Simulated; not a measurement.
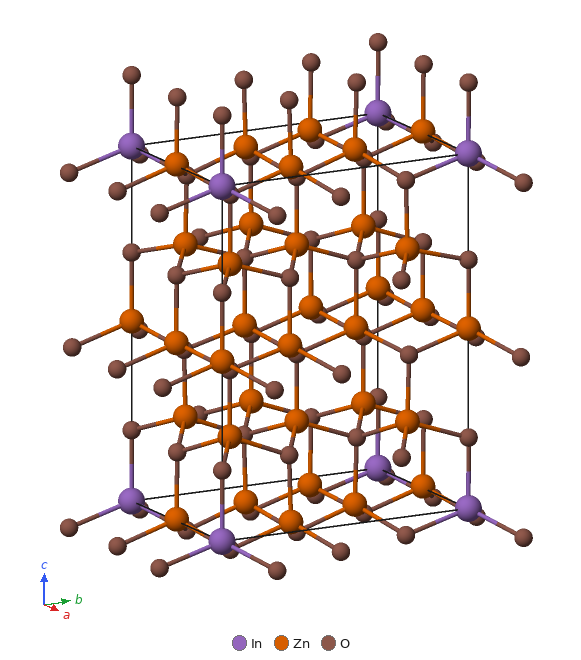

Ball-and-stick representation of a periodic structure, projected slightly off an axis. The cell (the run's own, in a reduced setting) is outlined; an atom on or near a face, edge or corner is repeated at each equivalent position. Some atoms of the next cells are drawn as well.

The composition is Zn₂₃InO₂₄.

Question: Which atoms are bonded to Zn?

Answer: Four O in a tetrahedral arrangement.

Question: What is the coordination of In?

Answer: Each In has four O in a tetrahedral arrangement.

Question: What kind of network do the bonds form?

Answer: The bonds build a three-dimensional framework.

The model was built from a measured structure from the Crystallography Open Database, repeated into a supercell with a point defect put in. The atoms were relaxed in a fixed cell with the program, DFT, PBE, plane-wave PAW, scalar-relativistic, frozen cores.

At this level of theory the cell isn't at rest (compressed, at 7 GPa), so its distances can differ from those at equilibrium, the more so the softer the solid.

The run behind this (48 atoms in its input) took 5.3 min (wall time) on 4 threads of Intel Xeon Platinum 8488C (Sapphire Rapids), with a peak memory of 4.9 GiB. The host was shared, and the program was a development build.
